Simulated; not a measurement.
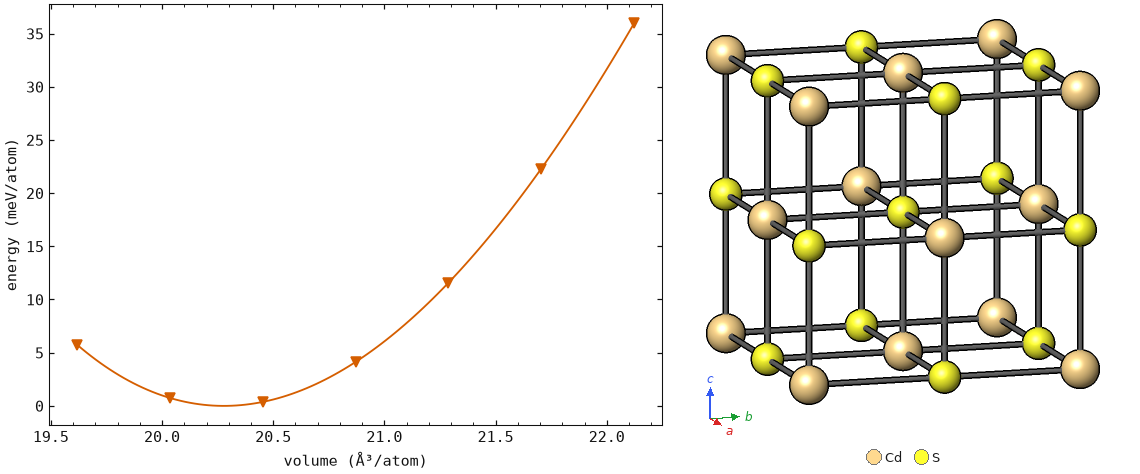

The picture above shows the energy against volume for CdS, space group Fm-3m (No. 225). The conventional cell is drawn beside the plot.

The given structure:
```yaml
crystal:
  lattice:
    - [0.00000, 2.75324, 2.75324]
    - [2.75324, 0.00000, 2.75324]
    - [2.75324, 2.75324, 0.00000]
  atoms:
    - { symbol: Cd, position: [0.00000, 0.00000, 0.00000] }
    - { symbol: S, position: [0.50000, 0.50000, 0.50000] }
```

Computed with an electronic-structure code: plane-wave DFT, no spin polarisation; energies at scaled volumes of the given cell, shape and fractions fixed, counted from the fit's minimum, third-order Birch-Murnaghan fit. Level: HSE06.

```tsv
setting	value
k mesh	6×6×6
occupations	Fermi–Dirac
smearing width	0.05 eV
potentials	built-in PAW
wave cutoff	420 eV
density cutoff	1680 eV
```

This calculation gives: equilibrium volume 20.28 Å³/atom and bulk modulus 80.7 GPa.

Now the level changes from HSE06 to PBEsol. The second calculation uses k mesh 8×8×8. What happens?

The equilibrium volume falls from 20.28 to 19.65 Å³/atom (−3.1 %) and the bulk modulus rises from 80.7 to 84.2 GPa (+4.3 %).

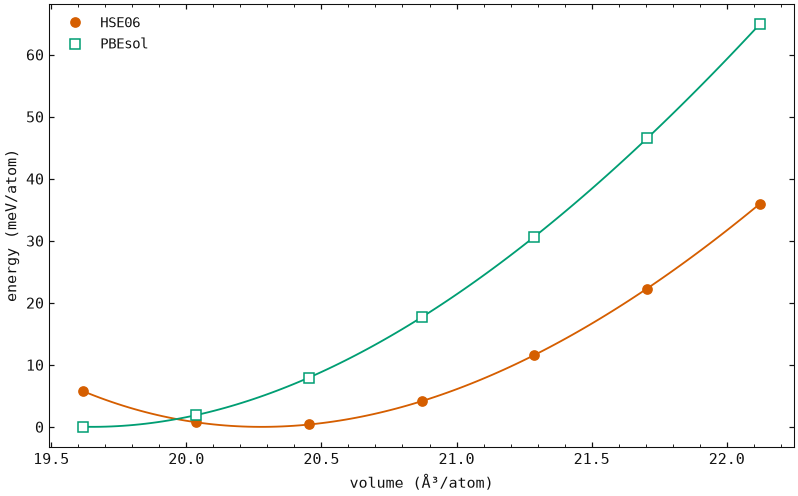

The two results together.

For PBEsol, limits of the calculation: the fit and the printed pressures may not fully agree, or the minimum may lie near the end of the range.

V0 and the bulk modulus come from third-order Birch–Murnaghan fits.

Wall times with 2 atoms in the input: PBEsol single point (7 runs), 0.87 to 1.3 s each on 2 threads; PBEsol equation of state, 7.3 s on 2 threads; HSE06 single point (7 runs), 9.3 to 13 s each on one NVIDIA H100 GPU, with 2 threads; HSE06 equation of state, 84 s on 2 threads. They ran on 2 threads of AMD EPYC 7R13 (Zen 3) or AMD EPYC 7R43 (Zen 3), plus one NVIDIA H100 GPU for 7 of the runs. Each time covers all that its run computed. The hosts were shared, and the program was a development build.
